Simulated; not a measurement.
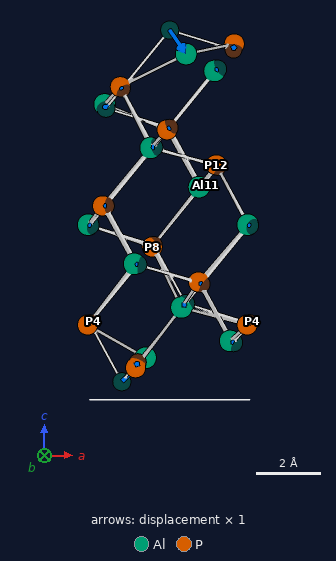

This is a relaxation of a slab of composition Al10P9 (cut from the F-43m phase). The starting structure is drawn faded, the final one solid; blue arrows show the displacements, at their true length.

Style: ball-and-stick. Shown: the cell of the calculation, outlined in the plane, without the vacuum (origin shifted), along the b axis.

Case: (2 1 0) slab, atoms relaxed. The slab is the (2 1 0) face of AlP.

Method: DFT PBEsol, scalar-relativistic, plane waves, PAW.

Input
```yaml
crystal:
  lattice:
    - [5.4703454645, 0.0, 0.0]
    - [-2.7351727322, 6.1160321595, 0.0]
    - [0.0, 0.0, 26.0088578871]
  atoms:
    - { symbol: Al, position: [0.7, 0.4, 0.2883632966] }
    - { symbol: P, position: [0.8, 0.1, 0.3118784858] }
    - { symbol: Al, position: [0.4, 0.8, 0.3353936751] }
    - { symbol: P, position: [0.5, 0.5, 0.3589088644] }
    - { symbol: Al, position: [0.1, 0.2, 0.3824240536] }
    - { symbol: P, position: [0.2, 0.9, 0.4059392429] }
    - { symbol: Al, position: [0.8, 0.6, 0.4294544322] }
    - { symbol: P, position: [0.9, 0.3, 0.4529696215] }
    - { symbol: Al, position: [0.5, 0.0, 0.4764848107] }
    - { symbol: P, position: [0.6, 0.7, 0.5] }
    - { symbol: Al, position: [0.2, 0.4, 0.5235151893] }
    - { symbol: P, position: [0.3, 0.1, 0.5470303785] }
    - { symbol: Al, position: [0.9, 0.8, 0.5705455678] }
    - { symbol: P, position: [0.0, 0.5, 0.5940607571] }
    - { symbol: Al, position: [0.6, 0.2, 0.6175759464] }
    - { symbol: P, position: [0.7, 0.9, 0.6410911356] }
    - { symbol: Al, position: [0.3, 0.6, 0.6646063249] }
    - { symbol: P, position: [0.4, 0.3, 0.6881215142] }
    - { symbol: Al, position: [0.0, 0.0, 0.7116367034] }
basis:
  ecutwfc: 420
kpoints:
  mp_grid: { grid: [6, 5, 1] }
hamiltonian:
  xc: pbesol
scf:
  occupations: { method: gaussian, width: 0.05 }
output:
  forces: true
  eigenvalues: true
relax:
  adjacent_minimum: "off"
  f_tol: 0.02
  max_steps: 60
efield:
  axis: 3
  dipole_correction: true
```

### Which element moves most?

Aluminium: up to 1.06 Å, against 0.21 Å for phosphorus.

### What did the optimiser do to the structure, and how much energy did it gain?

The largest moves relative to the layer's centre, 1.06 Å, are those of Al1 and Al19. Al19 goes at 45° to the normal (−c side). Largest moves by element: Al 1.06 Å, P 0.21 Å. The lattice vectors keep their values. Some distances before and after: Al15–P16 2.369 → 2.435 Å, Al5–P8 2.369 → 2.418 Å, Al13–P16 2.369 → 2.406 Å, P4–Al7 2.369 → 2.404 Å. Bond angles that change, for instance: Al15–P18–Al19 109.5° → 78.6°, Al13–P16–Al19 109.5° → 83.4°, Al1–P4–Al7 109.5° → 83.5°. The energy falls by 2.218 eV per cell of the calculation in 9 geometry steps. The largest force component goes from 0.95 to 0.02 eV/Å.

The PBEsol relaxation behind this (19 atoms in its input) took 9.8 min of wall time on 2 threads (processor not recorded). The program was a development build.
